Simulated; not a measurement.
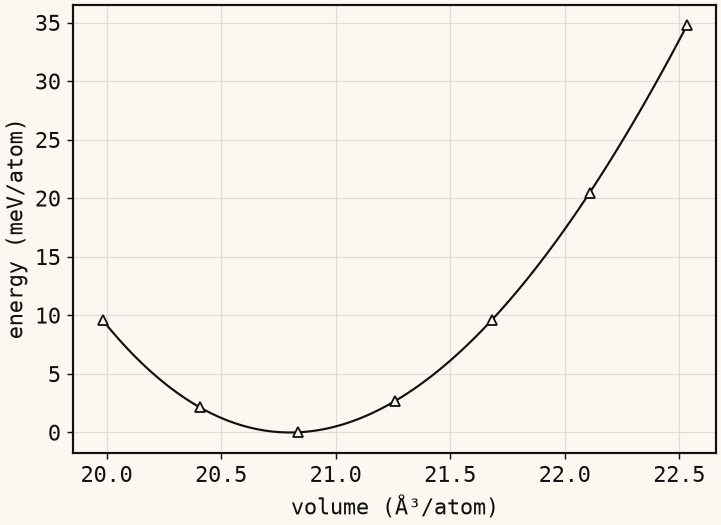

The picture above shows the energy against volume for Si, space group I4/mmm (No. 139).

The given structure:
```
Si
1.0
    -3.32544    3.32544    1.92239
     3.32544   -3.32544    1.92239
     3.32544    3.32544   -1.92239
Si
4
Direct
  0.82120 0.17880 0.00000
  0.17880 0.82120 0.00000
  0.82120 0.82120 0.64240
  0.17880 0.17880 0.35760
```

Method: plane-wave DFT, no spin polarisation; energies at scaled volumes of the given cell, shape and fractions fixed, counted from the fit's minimum, third-order Birch-Murnaghan fit. Level: LDA.

- k mesh: 8×8×8
- occupations: Fermi–Dirac
- smearing width: 0.05 eV
- potentials: built-in PAW
- wave cutoff: 420 eV
- density cutoff: 1680 eV

> How stiff is the solid, and where is its volume at rest?

A third-order Birch–Murnaghan fit gives V0 = 20.80 Å³/atom, B0 = 88.9 GPa and B′ = 4.2.

Caveats: the atomic fractions, and in a volume scan the shape, are frozen while scaling, which makes layered, chain and framework solids too stiff.

A run of the LDA equation of state behind this (4 atoms in its input) took 26 s (wall time) on 2 threads of Arm Neoverse N1. The host was shared with other jobs. The program was a development build.
